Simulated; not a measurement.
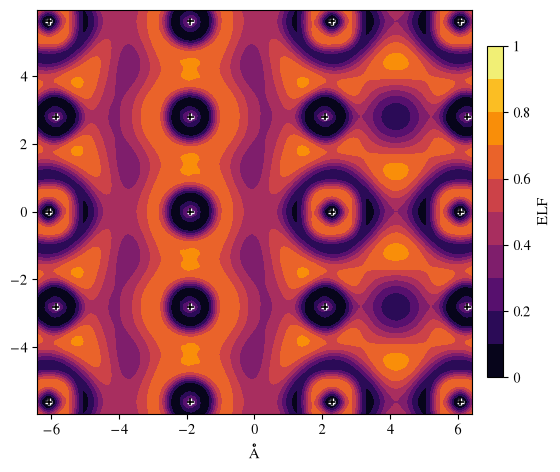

The electron localisation function on a plane through atoms (crosses mark nuclei in the plane).

All numbers below come from DFT PBE, scalar-relativistic, plane waves, PAW.

Candidates:
A. TiAl₂, a = 3.93 Å, b = 12.15 Å, c = 4.01 Å, α = 90.00°, β = 90.00°, γ = 90.00°. Space group Cmmm; computed without spin polarisation.
B. HfSi₁₅C₁₆ (cell charge +1, with a compensating background) (cell with a defect), a = 7.59 Å, b = 7.59 Å, c = 7.59 Å, α = 109.47°, β = 109.47°, γ = 109.47°. Spin-polarised.

Which system is this?

Candidate A: TiAl₂ on the (101̄) plane of the conventional cell, which holds Ti and Al. Al–Al (2.81 Å): the ELF peaks at about 0.70 between the atoms.

Run times: of two timed runs behind this (inputs of 6 to 32 atoms), the shorter took 11 s of wall time and the longer 66 s, on 2 to 4 threads of Intel Xeon 6975P-C (Granite Rapids). The hosts were shared, and the program was a development build.
